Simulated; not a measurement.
## Electronic structure of GaSe in real space

```
Se Ga
1.0
     3.74200    0.00000    0.00000
    -1.87100    3.24067    0.00000
     0.00000    0.00000   15.91900
Se Ga
4 4
Cartesian
  1.8710 1.0802 6.3676
  0.0000 2.1605 14.3271
  1.8710 1.0802 1.5919
  0.0000 2.1605 9.5514
  1.8710 1.0802 13.1013
  0.0000 2.1605 5.1418
  1.8710 1.0802 10.7772
  0.0000 2.1605 2.8177
```

Space group P6₃/mmc; not relaxed (largest force 1.3 eV/Å); computed pressure about 4 GPa in this cell.

Level of theory: Kohn-Sham DFT of a periodic cell, revPBE, built-in PAW.

The density is the valence pseudo-density of a PAW calculation; it isn't the true density close to the nuclei.

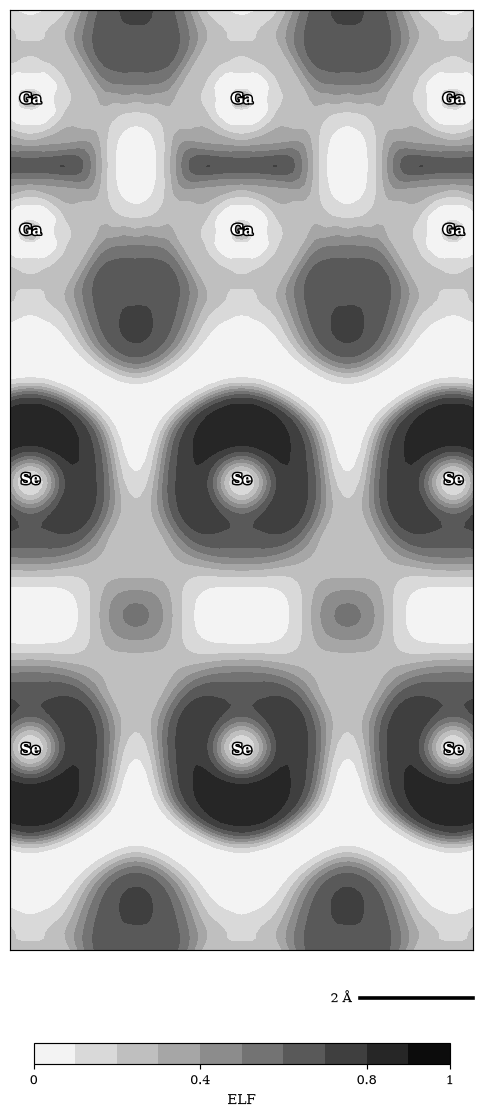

Figure 1. Electron localisation function on the (100) plane of the conventional cell.

### Interpret the plot.

The plane passes through Se and Ga nuclei.
Ga–Ga (2.32 Å): the ELF peaks at about 0.65 between the atoms.
The ELF also peaks beside Se, away from the bonds: lone-pair regions.

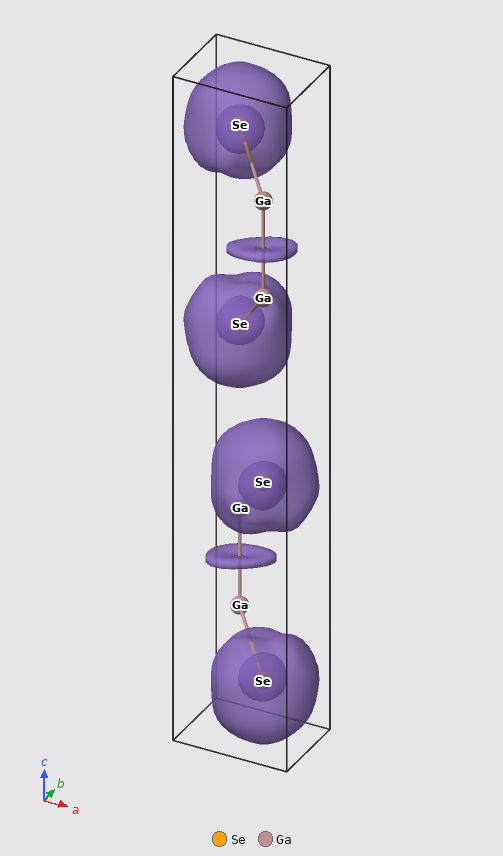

Figure 2. Isosurface of the ELF at 0.65 (purple), seen slightly off an axis. Core shells and regions of very low density are left out. Sticks mark near contacts.

### Where are the electrons localised?

The surface consists of two regions between bonded Ga–Ga atoms (shared pairs) and four regions on Se in which the atom's valence shell and bonds are merged, counted in one cell of 8 atoms. Regions shared between cells count once. Profiles from the grid: Ga–Se (2.48 Å): the ELF is about 0.70 at the midpoint.

### Does the calculation make it a metal, or give it a gap?

It is gapped, with a Kohn–Sham gap of 1.3 eV on the k-point mesh, an upper bound to the gap of this method.

Time and hardware: the revPBE band structure behind this (8 atoms in its input) took 20 s (wall time) on 4 threads of Arm Neoverse V2, with a peak memory of 1.1 GiB. Launch command: `dft run input.yaml --threads 4 --pin off --max-ram 11264MiB --backend cpu --events-out ev --progress --plain --runs-dir out`. The host was shared, so the time is rough. The program was a development build.
